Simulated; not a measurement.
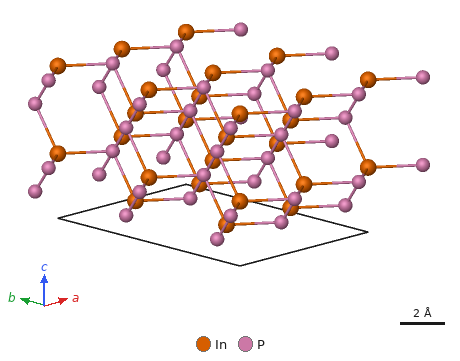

This is the input geometry for a constrained relaxation of a slab of composition InP (cut from the F-43m phase). The picture is a ball-and-stick view of the cell of the calculation, outlined in the plane, without the vacuum (origin shifted), seen from a free direction.

Case: clean slab, lower planes held. The slab is the (1 1 0) face of InP. 16 atoms are held fixed.

Computed with DFT PBE, scalar-relativistic, plane waves, PAW.

The input:
```yaml
crystal:
  lattice:
    - [8.4288095775, 0.0, 0.0]
    - [0.0, 11.9201368192, 0.0]
    - [0.0, 0.0, 22.3216071831]
  atoms:
    - { symbol: In, position: [0.25, 0.75, 0.3583971322] }
    - { symbol: In, position: [0.25, 0.25, 0.3583971322] }
    - { symbol: In, position: [0.75, 0.75, 0.3583971322] }
    - { symbol: In, position: [0.75, 0.25, 0.3583971322] }
    - { symbol: P, position: [0.5, 0.125, 0.3583971322] }
    - { symbol: P, position: [0.5, 0.625, 0.3583971322] }
    - { symbol: P, position: [0.0, 0.125, 0.3583971322] }
    - { symbol: P, position: [0.0, 0.625, 0.3583971322] }
    - { symbol: In, position: [0.5, 0.5, 0.4527990441] }
    - { symbol: In, position: [0.5, 0.0, 0.4527990441] }
    - { symbol: In, position: [0.0, 0.5, 0.4527990441] }
    - { symbol: In, position: [0.0, 0.0, 0.4527990441] }
    - { symbol: P, position: [0.75, 0.875, 0.4527990441] }
    - { symbol: P, position: [0.75, 0.375, 0.4527990441] }
    - { symbol: P, position: [0.25, 0.875, 0.4527990441] }
    - { symbol: P, position: [0.25, 0.375, 0.4527990441] }
    - { symbol: In, position: [0.75, 0.25, 0.5472009559] }
    - { symbol: In, position: [0.75, 0.75, 0.5472009559] }
    - { symbol: In, position: [0.25, 0.25, 0.5472009559] }
    - { symbol: In, position: [0.25, 0.75, 0.5472009559] }
    - { symbol: P, position: [0.0, 0.625, 0.5472009559] }
    - { symbol: P, position: [0.0, 0.125, 0.5472009559] }
    - { symbol: P, position: [0.5, 0.625, 0.5472009559] }
    - { symbol: P, position: [0.5, 0.125, 0.5472009559] }
    - { symbol: In, position: [0.0, 0.0, 0.6416028678] }
    - { symbol: In, position: [0.0, 0.5, 0.6416028678] }
    - { symbol: In, position: [0.5, 0.0, 0.6416028678] }
    - { symbol: In, position: [0.5, 0.5, 0.6416028678] }
    - { symbol: P, position: [0.25, 0.375, 0.6416028678] }
    - { symbol: P, position: [0.25, 0.875, 0.6416028678] }
    - { symbol: P, position: [0.75, 0.375, 0.6416028678] }
    - { symbol: P, position: [0.75, 0.875, 0.6416028678] }
basis:
  ecutwfc: 420
kpoints:
  mp_grid: { grid: [2, 2, 1] }
hamiltonian:
  xc: pbe
scf:
  occupations: { method: gaussian, width: 0.05 }
output:
  forces: true
  eigenvalues: true
relax:
  adjacent_minimum: "off"
  f_tol: 0.03
  max_steps: 70
  constraints: [{ sites: [0, 1, 2, 3, 4, 5, 6, 7, 8, 9, 10, 11, 12, 13, 14, 15] }]
efield:
  axis: 3
  dipole_correction: true
  ramp_width: 0.04
```

Launched with:
```bash
dft run input.yaml --threads 4 --pin off --max-ram 10240MiB --backend cpu --events-out ev --progress --plain --runs-dir out
```

Question: What does the optimiser find from here?

Answer: The largest moves, 0.55 Å, are those of In25, In26, In27 and In28. In25 goes at 43° to the normal (−c side). Largest moves by element: In 0.55 Å, P 0.26 Å. The cell stays as it was. Some distances before and after: P13–In18 2.581 → 2.655 Å, P21–In26 2.581 → 2.533 Å, In25–P30 2.581 → 2.537 Å, In10–P24 2.581 → 2.609 Å. Among the angles between lasting bonds that change: In19–P29–In26 109.5° → 92.7°, In10–P24–In27 109.5° → 96.2°, P24–In27–P30 109.5° → 122.4°. The energy falls by 1.965 eV per cell of the calculation in 4 geometry steps. The largest force component left free by the constraints goes from 1 to 0.0083 eV/Å. The run took 3.1 min on 4 threads of Arm Neoverse V1 (shared host), peak memory 7.2 GiB.

The end point in the same view:

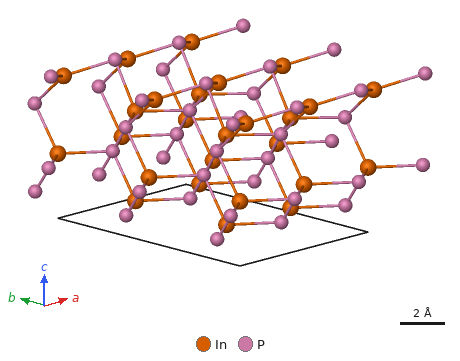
